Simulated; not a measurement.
## SnSi$_{31}$: single-point calculation (part 2 of 2)

The same run, continued: SnSi$_{31}$ (defect cell, 32 atoms in the cell); DFT PBE, scalar-relativistic, plane waves, PAW, spin-polarised; cutoff 420 eV, 3×3×1 k-mesh, Gaussian smearing of 0.05 eV, collinear spins. The structure derives from an entry of the Crystallography Open Database.

Output, continued:
```
--- Per-component energies (eV) ---
  E_band       = 53.689133
  E_kinetic    = 1455.976595
  E_local      = -2454.427854  (includes V_loc(G=0)·N_el)
  E_nonlocal   = 779.059831
  E_hartree    = 1132.763543
  E_xc         = -2099.679521
  E_vxc        = -1553.773984  (∫ρ·V_xc dr)
  E_paw        = -20037.771994  (= ΣΔE_a)
  E_vpaw       = -438.673010  (= ΣTr[D̂ρ^β])
  E_aug_tail   = 0.000181  (compensation charges beyond the density's cutoff)
  E_ewald      = -4508.514447
  E_smearing   = -0.000000  (= −TS)
  E_closure    = -0.000000  (closes the sum)
  Σ components = -25732.593666   (vs F -25732.593666, Δ=0.00e0)
--- Forces (eV/Å), atoms counted from 1 ---
  atom   1  Sn     0.00018146    -0.00013611    -0.00626295
  atom   2  Si    -0.00441616    -0.00622520     0.00136423
  atom   3  Si     0.00166389     0.00456014     0.00213597
  atom   4  Si    -0.00093103     0.00182598     0.00679845
  atom   5  Si     0.00073946    -0.00020605     0.00458877
  atom   6  Si     0.00390856    -0.00271574     0.00166058
  atom   7  Si     0.00432483    -0.00140600     0.00258663
  atom   8  Si    -0.00197617     0.00114560    -0.00603365
  atom   9  Si    -0.00150324    -0.00035994    -0.01504590
  atom  10  Si    -0.00230213     0.00535995    -0.01357070
  atom  11  Si    -0.00538722    -0.00120306    -0.01221040
  atom  12  Si    -0.00020594    -0.00018552    -0.01379487
  atom  13  Si    -0.00215230     0.00286463     0.04468563
  atom  14  Si     0.00227829     0.00085233     0.02291711
  atom  15  Si     0.00027131     0.00045609     0.02215779
  atom  16  Si     0.00307380    -0.00318132     0.02776733
  atom  17  Si    -0.00154684     0.02117901    -0.01317290
  atom  18  Si     0.01639229    -0.01273079    -0.01774414
  atom  19  Si    -0.00153939    -0.00370770     0.00637240
  atom  20  Si    -0.01868932    -0.01032052    -0.01328802
  atom  21  Si    -0.01259282    -0.00445222    -0.00256961
  atom  22  Si    -0.00332171     0.00059690    -0.01212273
  atom  23  Si     0.01283235    -0.00754327    -0.00059602
  atom  24  Si    -0.00011111     0.01610848    -0.00081704
  atom  25  Si    -0.00168737    -0.01158287    -0.00435029
  atom  26  Si    -0.00738993     0.00617398     0.00795830
  atom  27  Si     0.00326408     0.00156889    -0.00962410
  atom  28  Si     0.00801828     0.00472086    -0.00542248
  atom  29  Si     0.03047580     0.01521002    -0.00871753
  atom  30  Si    -0.00201940     0.00190311     0.01362249
  atom  31  Si    -0.02351753     0.01295868    -0.00004037
  atom  32  Si     0.00386524    -0.03152842    -0.00923440
  max |Σ_I F_I| component: 2.40e-6 eV/Å
--- Band table (eV; the first three rows and the last of 10) ---
  k-point 0 ↑: bands = ["-14.2014", "-14.2013", "-14.1970", "-14.1335", "-14.1334", "-5.4695", "-4.6989", "-4.6713", "-3.2110", "-3.1647", "-3.1639", "-3.0782", "-2.6834", "-2.6822", "-2.6789", "-2.5203", "-2.5190", "-2.3467", "-1.4107", "-1.4073", "-1.4058", "-1.1465", "-1.1458", "-1.1201", "-0.6162", "-0.6155", "-0.6150", "-0.4636", "0.2471", "0.2478", "0.2818", "0.3008", "0.3956", "0.3963", "2.4267", "2.4862", "2.4886", "2.5077", "2.6990", "2.9784", "3.0125", "3.0148", "3.8145", "3.8335", "3.8336", "4.3210", "4.3228", "4.4018", "4.4037", "4.4419", "4.4530", "4.5553", "4.5570", "4.6003", "4.9119", "4.9141", "4.9633", "5.3795", "5.3798", "5.4131", "5.5652", "5.5658", "5.9143", "5.9147", "6.2350", "6.2356", "6.4891", "6.9404", "6.9422", "7.2726", "7.3588", "7.3597", "7.4006", "7.4628", "7.4637", "7.7377", "7.8369", "7.8380", "8.1433", "8.1754", "8.2182", "8.2216", "8.3435", "8.3462", "8.3851", "8.7250", "9.0340", "9.1373", "9.1394", "9.2004", "9.4921", "9.5755", "9.5761", "9.7774", "9.7789", "9.9260", "10.0712", "10.0723", "10.4210", "10.4229", "10.4517", "10.6740"]
  k-point 1 ↑: bands = ["-14.2014", "-14.2012", "-14.1970", "-14.1335", "-14.1334", "-5.1380", "-4.3730", "-4.3482", "-4.1781", "-3.4542", "-3.4180", "-3.3395", "-3.2813", "-2.8655", "-2.6822", "-2.6817", "-2.6425", "-2.5217", "-1.8996", "-1.1875", "-1.1648", "-1.0877", "-1.0385", "-0.4946", "-0.3079", "-0.1161", "-0.0969", "0.1933", "0.2340", "0.8347", "1.0445", "1.1208", "1.1572", "2.0811", "2.2668", "2.3432", "2.3620", "2.4715", "2.5129", "2.7021", "2.7224", "3.0079", "3.0336", "3.4690", "3.4996", "3.5846", "3.6286", "3.9898", "4.0071", "4.0522", "4.1040", "4.1465", "4.1727", "4.2568", "4.4483", "4.4532", "4.6358", "4.6521", "4.7125", "4.7646", "4.7694", "4.9337", "5.0836", "5.1621", "5.4034", "5.5462", "5.8279", "6.0726", "6.4924", "7.5505", "7.8956", "7.9607", "8.1762", "8.2629", "8.4133", "8.5372", "8.6261", "8.7288", "8.8352", "8.9473", "9.1798", "9.2425", "9.2790", "9.3970", "9.4254", "9.4366", "9.7931", "9.9123", "9.9684", "10.0197", "10.0333", "10.1147", "10.1378", "10.1616", "10.2958", "10.3062", "10.4595", "10.5464", "10.6151", "10.6776", "10.7934", "10.8819"]
  k-point 2 ↑: bands = ["-14.2014", "-14.2013", "-14.1970", "-14.1335", "-14.1334", "-5.1380", "-4.3730", "-4.3481", "-4.1780", "-3.4542", "-3.4179", "-3.3399", "-3.2813", "-2.8655", "-2.6823", "-2.6817", "-2.6428", "-2.5218", "-1.8996", "-1.1872", "-1.1643", "-1.0876", "-1.0382", "-0.4950", "-0.3079", "-0.1163", "-0.0971", "0.1942", "0.2346", "0.8351", "1.0437", "1.1203", "1.1569", "2.0808", "2.2673", "2.3432", "2.3615", "2.4716", "2.5128", "2.7019", "2.7220", "3.0075", "3.0331", "3.4690", "3.4996", "3.5847", "3.6289", "3.9900", "4.0069", "4.0526", "4.1040", "4.1466", "4.1728", "4.2572", "4.4484", "4.4525", "4.6358", "4.6527", "4.7127", "4.7653", "4.7701", "4.9338", "5.0828", "5.1617", "5.4035", "5.5464", "5.8278", "6.0719", "6.4919", "7.5508", "7.8939", "7.9592", "8.1763", "8.2627", "8.4140", "8.5385", "8.6268", "8.7307", "8.8352", "8.9479", "9.1808", "9.2432", "9.2795", "9.3967", "9.4252", "9.4366", "9.7924", "9.9115", "9.9685", "10.0192", "10.0341", "10.1146", "10.1367", "10.1616", "10.2970", "10.3064", "10.4596", "10.5469", "10.6159", "10.6777", "10.7940", "10.8824"]
  k-point 4 ↓: bands = ["-14.2014", "-14.2013", "-14.1970", "-14.1335", "-14.1334", "-5.1380", "-4.3730", "-4.3481", "-4.1782", "-3.4542", "-3.4182", "-3.3395", "-3.2811", "-2.8654", "-2.6826", "-2.6819", "-2.6420", "-2.5214", "-1.8995", "-1.1884", "-1.1646", "-1.0877", "-1.0389", "-0.4939", "-0.3082", "-0.1154", "-0.0968", "0.1932", "0.2332", "0.8341", "1.0451", "1.1215", "1.1574", "2.0810", "2.2664", "2.3431", "2.3623", "2.4711", "2.5135", "2.7023", "2.7224", "3.0087", "3.0330", "3.4690", "3.4996", "3.5848", "3.6285", "3.9900", "4.0060", "4.0516", "4.1046", "4.1463", "4.1720", "4.2565", "4.4481", "4.4544", "4.6358", "4.6508", "4.7121", "4.7650", "4.7692", "4.9337", "5.0846", "5.1623", "5.4035", "5.5457", "5.8284", "6.0730", "6.4923", "7.5505", "7.8979", "7.9616", "8.1762", "8.2630", "8.4133", "8.5365", "8.6252", "8.7271", "8.8345", "8.9482", "9.1788", "9.2416", "9.2790", "9.3961", "9.4265", "9.4366", "9.7936", "9.9131", "9.9667", "10.0214", "10.0338", "10.1141", "10.1393", "10.1610", "10.2958", "10.3043", "10.4600", "10.5454", "10.6146", "10.6763", "10.7933", "10.8818"]
--- Löwdin populations: 32 sites ---
  site symbol       q [e]    m [muB]
     0     Sn     13.7531     0.0000
     1     Si      3.9440     0.0000
     2     Si      3.9441     0.0000
     3     Si      3.9440     0.0000
     4     Si      3.9539     0.0000
     5     Si      3.9544     0.0000
     6     Si      3.9544     0.0000
     7     Si      3.9543     0.0000
     8     Si      3.9564     0.0000
     9     Si      3.9534     0.0000
    10     Si      3.9534     0.0000
    11     Si      3.9534     0.0000
    12     Si      4.0085    -0.0000
    13     Si      3.9550     0.0000
    14     Si      3.9550     0.0000
    15     Si      3.9550     0.0000
    16     Si      4.0380    -0.0000
    17     Si      4.0382    -0.0000
    18     Si      3.9685     0.0000
    19     Si      4.0381    -0.0000
    20     Si      3.9723     0.0000
    21     Si      3.9676    -0.0000
    22     Si      3.9725     0.0000
    23     Si      3.9722     0.0000
    24     Si      3.9639     0.0000
    25     Si      3.9638     0.0000
    26     Si      3.9664    -0.0000
    27     Si      3.9638     0.0000
    28     Si      3.9641     0.0000
    29     Si      3.9681    -0.0000
    30     Si      3.9640     0.0000
    31     Si      3.9640     0.0000
  spilling = 0.008857 (of n_electrons = 138.000000)
--- Bader charges: 32 sites ---
  site symbol  charge [e]  shift [e]    m [muB]
     0     Sn      0.1149     0.0044     0.0000
     1     Si      0.0551     0.0078     0.0000
     2     Si      0.0555     0.0079     0.0000
     3     Si      0.0556     0.0079     0.0000
     4     Si      0.0126     0.0009     0.0000
     5     Si      0.0200     0.0026     0.0000
     6     Si      0.0200     0.0026     0.0000
     7     Si      0.0199     0.0026     0.0000
     8     Si      0.0129     0.0014     0.0000
     9     Si      0.0220     0.0027     0.0000
    10     Si      0.0219     0.0027     0.0000
    11     Si      0.0222     0.0027     0.0000
    12     Si     -0.0570     0.0063     0.0000
    13     Si      0.0133     0.0013     0.0000
    14     Si      0.0133     0.0013     0.0000
    15     Si      0.0134     0.0013     0.0000
    16     Si     -0.0922     0.0087     0.0000
    17     Si     -0.0920     0.0086     0.0000
    18     Si     -0.0176     0.0023     0.0000
    19     Si     -0.0932     0.0089     0.0000
    20     Si     -0.0198     0.0022     0.0000
    21     Si     -0.0171     0.0024     0.0000
    22     Si     -0.0204     0.0022     0.0000
    23     Si     -0.0199     0.0022     0.0000
    24     Si     -0.0047     0.0012     0.0000
    25     Si     -0.0051     0.0014     0.0000
    26     Si     -0.0149     0.0021     0.0000
    27     Si     -0.0044     0.0012     0.0000
    28     Si     -0.0013     0.0002     0.0000
    29     Si     -0.0106     0.0010     0.0000
    30     Si     -0.0013     0.0002     0.0000
    31     Si     -0.0010     0.0003     0.0000
  estimated error of the sums over rays = 6.7e-4 e
```

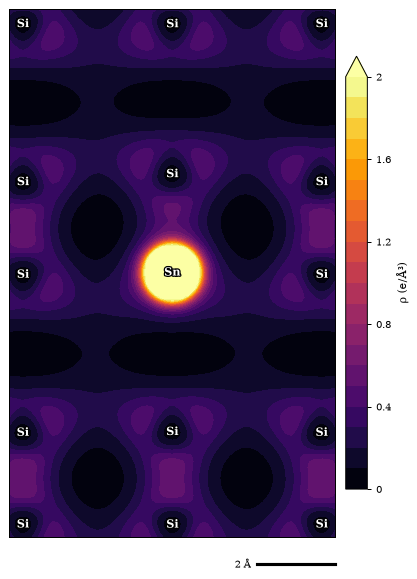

*Valence charge density (pseudo) on the (100) plane of the calculation cell.*

The section cuts through Sn and Si sites. Si–Si (2.33 Å): the density is about 0.59 e/Å³ at the midpoint, a local maximum along the line. Si–Sn (2.50 Å): ρ at the midpoint is about 0.51 e/Å³. Si–Si (2.35 Å): the density is about 0.57 e/Å³ at the midpoint, a local maximum along the line. Away from the nuclei the density in this plane falls to 0.04 e/Å³ at its lowest. The fields are those of the smooth PAW valence density.

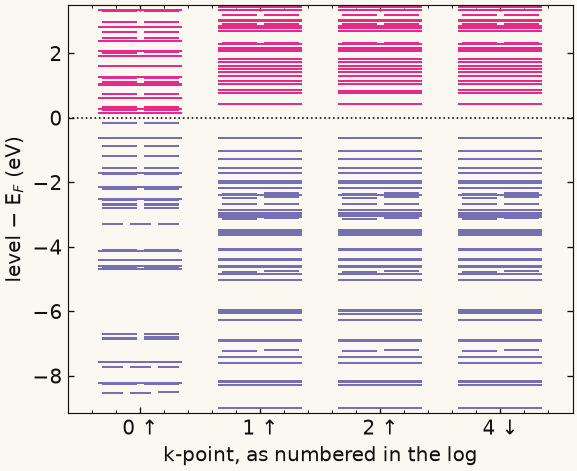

*Kohn–Sham levels near the Fermi level (dotted) at the few k-points that the log prints; levels within 0.02 eV of each other stand side by side.*

Among these points the highest filled and lowest empty levels are 0.33 eV apart, which is the gap on the mesh.

The run behind this (32 atoms in its input) took 3.8 min of wall time on 4 threads of AMD EPYC 7R43 (Zen 3), with a peak memory of 1.9 GiB. The command was `dft run input.yaml --threads 4 --pin off --max-ram 10240MiB --backend cpu --events-out ev --progress --plain --runs-dir out`. The host was shared with other jobs. The program was a development build.
